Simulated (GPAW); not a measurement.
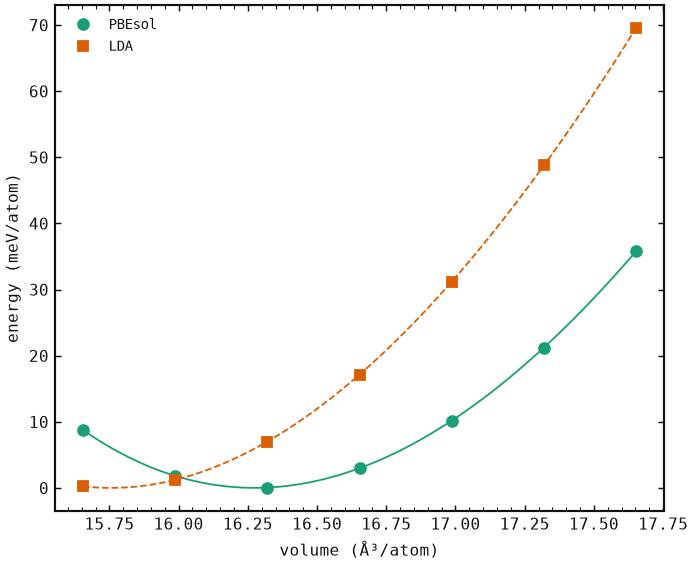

Method: PAW DFT in plane waves, on a grid or in atomic orbitals, no spin polarisation; energies at scaled volumes of the given cell, shape and fractions fixed, counted from the fit's minimum, third-order Birch-Murnaghan fit (GPAW 26.7.0). All runs: no spin polarisation.

```csv
setting,value
occupations,Fermi–Dirac
smearing width,0.05 eV
wave cutoff,600 eV
```

Energy against volume, with one curve for each functional, for TiAl (space group P-6m2).

Settings that differ: PBEsol: k mesh 11×11×6, potentials PAW-data-sets-made-by gpaw-setup-for-the-functional; LDA: k mesh 9×9×5, potentials GPAW-PAW-data-sets-(gpaw-data-1.2.1).

The fitted equilibrium volumes, smallest first, are LDA 15.756, PBEsol 16.274 Å³/atom. The fitted bulk moduli, smallest first, are PBEsol 111.8, LDA 117.7 GPa.

Note: the atomic fractions, and in a volume scan the shape, are frozen while scaling, which makes layered, chain and framework solids too stiff.

Wall-clock times with 2 atoms in the input: LDA equation of state, 1.7 min; PBEsol equation of state, 3 min. They ran on one thread of Arm Neoverse V1. The times give a sense of scale, and aren't a controlled comparison. The hosts were shared with other jobs, which can slow a run.
